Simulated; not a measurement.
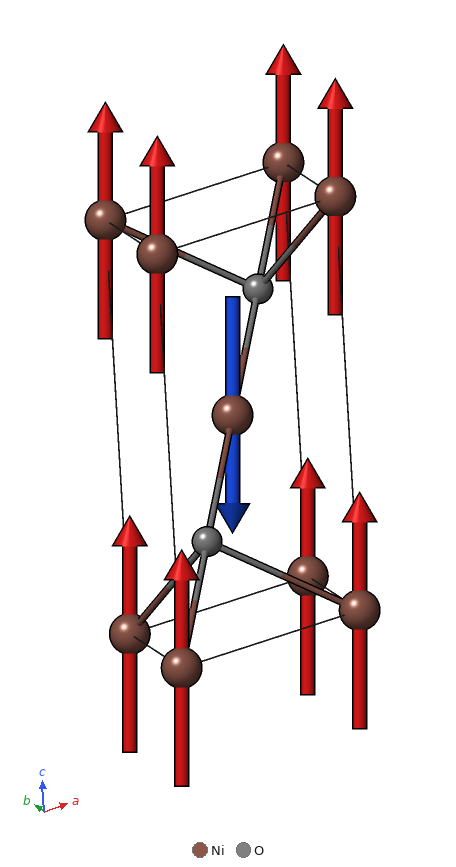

Ball-and-stick representation of a periodic structure, projected slightly off an axis. The outline marks the cell (the run's own, in a reduced setting). Arrows are the site magnetic moments above 0.25 μB (those induced on non-metal atoms are left out); longer means larger, and red and blue are up and down (without spin-orbit coupling the axis itself is arbitrary).

This is the state reached for NiO. Setup: DFT PBE+U, scalar-relativistic, plane waves, PAW; a 420 eV plane-wave basis, k-points about 0.26 Å⁻¹ apart, Gaussian smearing of 0.05 eV, U_eff = 6.20 eV on Ni d, collinear spins.

Read the magnetic state from the picture.

Antiferromagnetic (within this cell). Site moments: 1 Ni +1.7 μB and 1 Ni −1.7 μB. The net spin moment of the whole cell is 0.0 μB.

The model was built from a structure as deposited in the Crystallography Open Database. The cell was then strained or its atoms displaced on purpose. An electronic-structure calculation with the program was run on it.

The PBE+U single point behind this (4 atoms in its input) took 8 s of wall time on 4 threads of Arm Neoverse V2, with a peak memory of 0.61 GiB. The host was shared, so the time is rough. The program was a development build.
